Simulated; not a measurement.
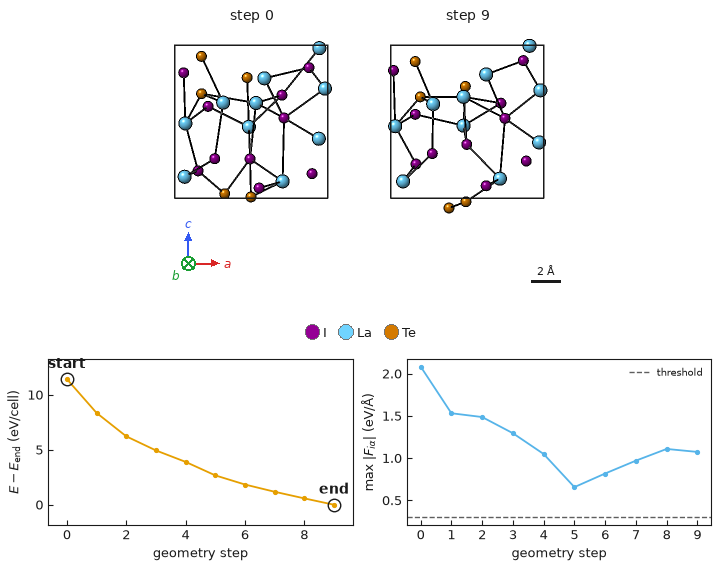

First and last geometry of a relaxation of an amorphous cell of composition La2TeI2 (coarse preliminary run), with the history of the run. The picture is a ball-and-stick view of the cell of the calculation, seen along the b axis.

All numbers below come from DFT PBE, scalar-relativistic, plane waves, PAW. Settings: plane-wave cutoff 420 eV; k-point mesh 1 × 1 × 1; occupations gaussian; smearing width 0.1 eV; no spin polarisation; atoms relaxed in a fixed cell; force threshold 0.3 eV/Å; at most 10 steps.

Question: Did the run converge, and what did it change?

Answer: The relaxation stopped without meeting its thresholds, so the last structure isn't shown to be converged. It used up its limit of 10 steps. The largest move is that of a Te atom, 1.22 Å along [2 −1 −3]. Largest moves by element: Te 1.22 Å, I 1.03 Å, La 0.93 Å. The cell doesn't change. Some distances before and after: La–Te 5.185 → 3.327 Å, I–Te 3.199 → 4.653 Å, I–La 4.439 → 3.132 Å, I–Te 3.240 → 4.437 Å. New near contacts form: I–La (4.81 → 3.89 Å), I–La (4.93 → 4.01 Å), La–Te (5.19 → 3.33 Å). Near contacts open: I–Te (3.20 → 4.65 Å). Bond angles that change, for instance: La–Te–La 90.3° → 126.9°, I–La–I 107.6° → 75.6°, La–I–La 146.3° → 175.8°. Over 9 geometry steps the energy falls by 11.430 eV per cell of the calculation. Largest force component: 2.1 eV/Å at the start, 1.1 eV/Å at the end. The run took 100 s on 8 threads of Intel(R) Xeon(R) Processor @ 2.70GHz (shared host), peak memory 1.3 GiB.
